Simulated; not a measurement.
System: SiO₂, space group P6_422 (No. 181).

The given structure:
```
CELL_PARAMETERS angstrom
5.08022 0.00000 0.00000
-2.54011 4.39960 0.00000
0.00000 0.00000 5.55837
ATOMIC_POSITIONS crystal
Si 0.00000 0.50000 0.33333
Si 0.50000 0.50000 0.66667
Si 0.50000 0.00000 0.00000
O 0.58451 0.79225 0.83333
O 0.79225 0.58451 0.50000
O 0.79225 0.20775 0.16667
O 0.41549 0.20775 0.83333
O 0.20775 0.41549 0.50000
O 0.20775 0.79225 0.16667
```

Method: one atom of a crystal moved along a line, all else fixed, by plane-wave density functional theory with PAW datasets, free energies less that of the undisturbed cell; scalar-relativistic. Level: PBEsol, no spin polarisation.

wave cutoff 420 eV; k mesh 6×6×4; occupations Gaussian; smearing width 0.05 eV; k shift (0, 0, 0) (mesh steps); start relaxed; moved atom 4; direction (0.7071, −0.7071, 0) (Cartesian unit vector).

Describe the result: the energy change and force along the direction (sum over moved atoms) against displacement. The displacement takes the values −0.2000, −0.1333, −0.0667, 0.0000, 0.0333, 0.0667, 0.1000, 0.1333, 0.1667, 0.2000 Å.

The energy rises on both sides of the starting structure, which is therefore a minimum along this path. The energy change is 0.8399 eV/cell at displacement −0.2000 Å and 0.7308 eV/cell at 0.2000 Å; the lowest computed point is at displacement 0.0000 Å (0.0000 eV/cell). The force along the direction (sum over moved atoms) falls from 8.9 eV/Å at displacement −0.2000 Å to −7.2 eV/Å at 0.2000 Å, and changes sign near 0.000 Å. The harmonic force constant k (E = k x²/2 near the start) is 38.1 eV/Å².

| displacement (Å) | energy change (eV/cell) | force along the direction (sum over moved atoms) (eV/Å) |
| --- | --- | --- |
| −0.2000 | 0.8399 | 8.9 |
| −0.1333 | 0.3592 | 5.6 |
| −0.0667 | 0.0871 | 2.6 |
| 0.0000 | 0.0000 | 0.0 |
| 0.0333 | 0.0209 | −1.3 |
| 0.0667 | 0.0832 | −2.5 |
| 0.1000 | 0.1856 | −3.7 |
| 0.1333 | 0.3276 | −4.9 |
| 0.1667 | 0.5098 | −6.0 |
| 0.2000 | 0.7308 | −7.2 |

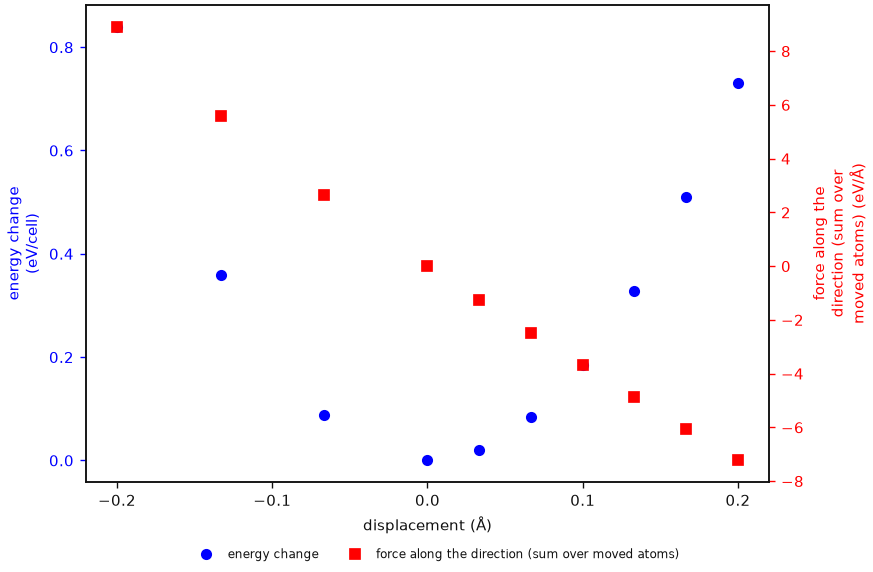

Run times: 10 of the runs behind this (PBEsol single point; inputs of 9 atoms) took 3.8 to 11 s of wall time each (median 9.9 s), on 2 threads of Intel Xeon at 2.6 GHz (Ice Lake). Launch command: `dft run input.yaml --threads 2 --pin off --max-ram 5120MiB --backend cpu --events-out ev --progress --plain --runs-dir out`. The hosts were shared, and the program was a development build.
